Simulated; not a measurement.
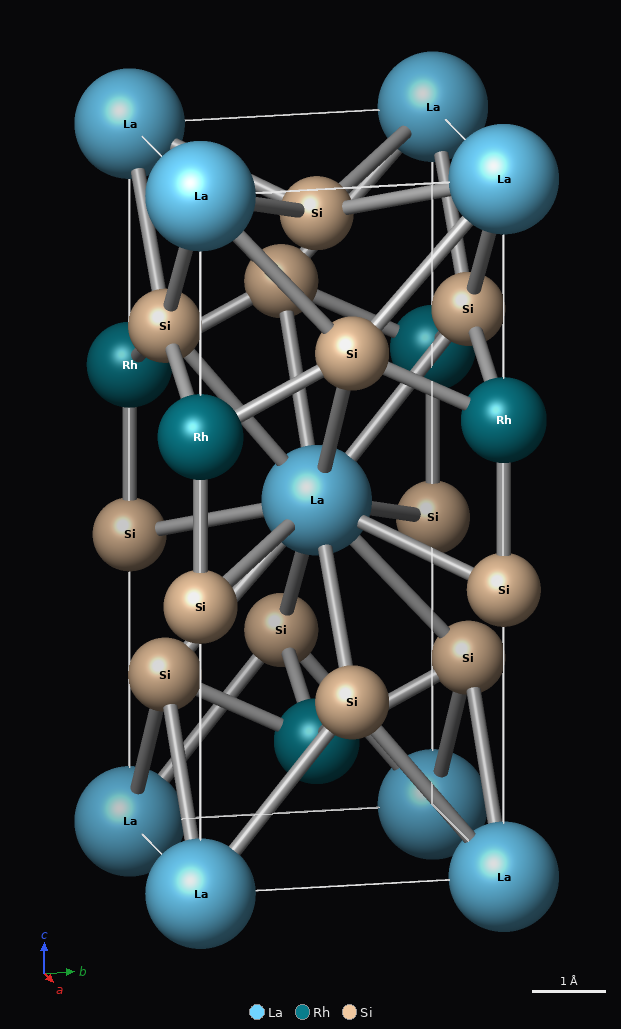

The image is a ball-and-stick drawing of a crystal, viewed slightly off an axis. Atoms at the boundary of the conventional unit cell (the box) are drawn once for each face, edge or corner they touch. Cell: a = 4.27 Å, b = 4.27 Å, c = 9.86 Å, α = 90.00°, β = 90.00°, γ = 90.00°.

The structure was taken from a structure listed in the Materials Project. Earlier steps of the study, as a rule a relaxation of our own, may have changed the cell and positions, so they can lie some per cent off the listed ones. A calculation with the program used it as input.

Question: Characterise what is shown.

Answer: This is LaSi3Rh. The symmetry is that of I4mm (No. 107), on a body-centred tetragonal lattice. It has 10 atoms to the cell (2 La, 6 Si, 2 Rh).

The calculation: DFT r2SCAN, scalar-relativistic, plane waves, PAW, with wavefunction cutoff 500 eV, k-points about 0.21 Å⁻¹ apart, Gaussian smearing of 0.05 eV, no spin polarisation.

Question: Does it come out as a metal, or with a gap?

Answer: No gap: in this calculation bands cross the Fermi level.

Question: How charged are the atoms, by the Bader scheme?

Answer: La +1.54 e; Si -0.38 to +0.13 e; Rh -1.42 e.

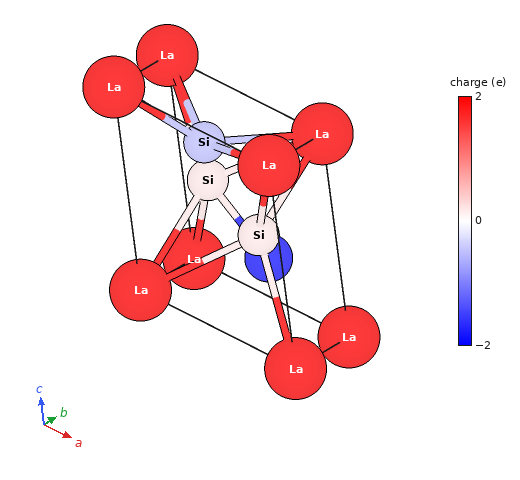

The atoms coloured by those charges. The run's cell of 5 atoms is drawn in a reduced setting, so axes and origin can differ from the first picture.

Question: Has the structure come to rest?

Answer: Yes. All forces vanish to within 0.01 eV/Å. The pressure is 0.0 GPa, close to zero.

Run time: the r2SCAN single point behind this (5 atoms in its input) needed 84 s of wall time on 4 threads of Arm Neoverse V2, with a peak memory of 1.2 GiB. The command was `dft run input.yaml --threads 4 --pin off --max-ram 7168MiB --backend cpu --events-out ev --progress --plain --runs-dir out`. The host was shared with other jobs. The program was a development build.
